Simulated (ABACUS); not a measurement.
## Energy of Ca along an even scaling of the cell

System: Ca (I4/mmm, 1 atom in the cell).
Method: Kohn-Sham DFT of a periodic cell, PBE, PseudoDojo NC SR 0.4.1 PBE standard, no spin polarisation (ABACUS 3.10.1).

The 7 runs differ only in the geometry, by an even scaling of the cell at fixed fractional positions. The structure derives from a Materials Project entry.

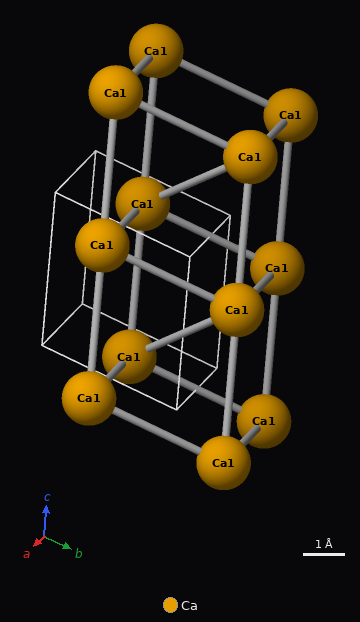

Figure 1. The structure of run 4 (ball-and-stick view of the cell of the calculation, repeated 2 × 2 × 2, seen slightly off an axis; atoms are numbered from 1 in the order of the input).

### Input of run 4
```
INPUT_PARAMETERS
suffix              Ca
calculation         scf
basis_type          lcao
pseudo_dir          ./
orbital_dir         ./
symmetry            1
dft_functional      pbe
ecutwfc             100
pseudo_rcut         10
nspin               1
nbands              9
ks_solver           genelpa
smearing_method     fd
smearing_sigma      0.00367493
scf_thr             1e-07
scf_nmax            100
mixing_type         broyden
mixing_beta         0.7
cal_force           1
cal_stress          1
out_mul             1
```

### File STRU of run 4
```
ATOMIC_SPECIES
Ca 40.0780 Ca.upf

NUMERICAL_ORBITAL
Ca_confined-atom_9au_3s2p2d.orb

LATTICE_CONSTANT
1.8897261246

LATTICE_VECTORS
-2.2052049036 2.2052049036 2.1961148100
2.2052049036 -2.2052049036 2.1961148100
2.2052049036 2.2052049036 -2.1961148100

ATOMIC_POSITIONS
Direct

Ca
0.0
1
0.5000000000 0.5000000000 0.0000000000 1 1 1
```

### File KPT of run 4
```
K_POINTS
0
Gamma
9 9 9 0 0 0
```

Command:
```bash
OMP_NUM_THREADS=1 mpirun -np 4 abacus > log
```

Run 2 differs from it as follows:
```diff
--2.2052049036 2.2052049036 2.1961148100
-2.2052049036 -2.2052049036 2.1961148100
-2.2052049036 2.2052049036 -2.1961148100
+-2.1754011839 2.1754011839 2.1664339444
+2.1754011839 -2.1754011839 2.1664339444
+2.1754011839 2.1754011839 -2.1664339444
```

### Results, with one run withheld

| run | volume per atom (Å³) | free energy per atom, from the lowest run given (meV) | pressure (GPa) |
| --- | --- | --- | --- |
| 1 | 40.155 | 7.73 | 1.10 |
| 2 | 41.009 | ? | ? |
| 3 | 41.864 | 0.45 | 0.28 |
| 4 | 42.718 | 0.00 | −0.10 |
| 5 | 43.573 | 1.50 | −0.46 |
| 6 | 44.427 | 4.82 | −0.79 |
| 7 | 45.281 | 9.85 | −1.10 |

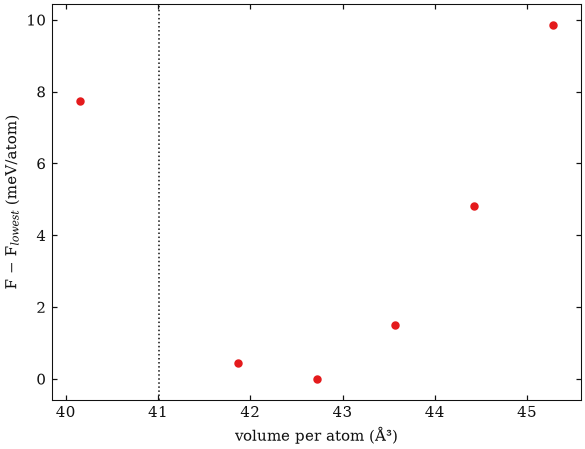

Figure 2. Free energy per atom of the runs given; the dotted line marks run 2.

What should run 2 give?

A cubic polynomial in V^(−2/3) (the Birch–Murnaghan form), fitted to the 6 runs given, misses them by under 0.01 meV per atom. With x = V^(−2/3) − 0.08154 Å⁻², it reads F = 0.21655 − 984.35 x + 8.3363e+05 x² − 8.7723e+06 x³ (meV per atom). At run 2 it gives 2.98 meV per atom, and the run itself gives 3.00. The slope of the fit gives a pressure −dF/dV of 0.68 GPa there, and the run prints 0.68 GPa. The fit has its minimum at 42.481 Å³ per atom, where V d²F/dV² gives 18.5 GPa. Cell shape and fractional positions are held, so this is the stiffness under even scaling; the relaxed bulk modulus wasn't computed.

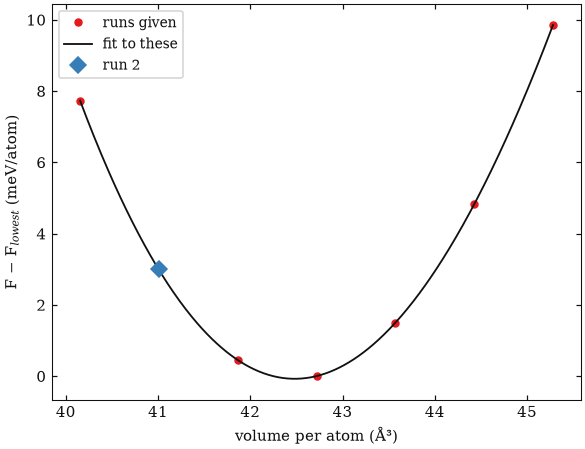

Figure 3. The fit and the withheld run.

### Some lines of the output (run 2)
```
[...]
                             Volume (A^3) = 41.0094
 E_Fermi        0.3911766946         5.3222319710
 E_Fermi        0.3942431950         5.3639538497
 E_Fermi        0.3944908415         5.3673232528
 E_Fermi        0.3944412082         5.3666479581
 E_Fermi        0.3944287298         5.3664781809
 E_Fermi        0.3944295708         5.3664896231
 E_Fermi        0.3944293005         5.3664859444
 E_KS(sigma->0) -77.4186675638       -1053.3350104350
 E_Fermi        0.3944293298         5.3664863433
 final etot is -1053.3424929 eV
 EFERMI = 5.3664863433 eV
 TOTAL-PRESSURE: 6.797048 KBAR
 !FINAL_ETOT_IS -1053.3424928690742490 eV
```

Notes: Points of doubt noted for this run: home made orbitals.

Wall time of the runs: PBE single point, 4.1 s; PBE equation of state (6 runs), 3.7 to 4.4 s each. They ran on 4 MPI ranks of AMD EPYC 7B13 (Zen 3). This isn't a like-for-like benchmark. The hosts were shared, so the times are rough.
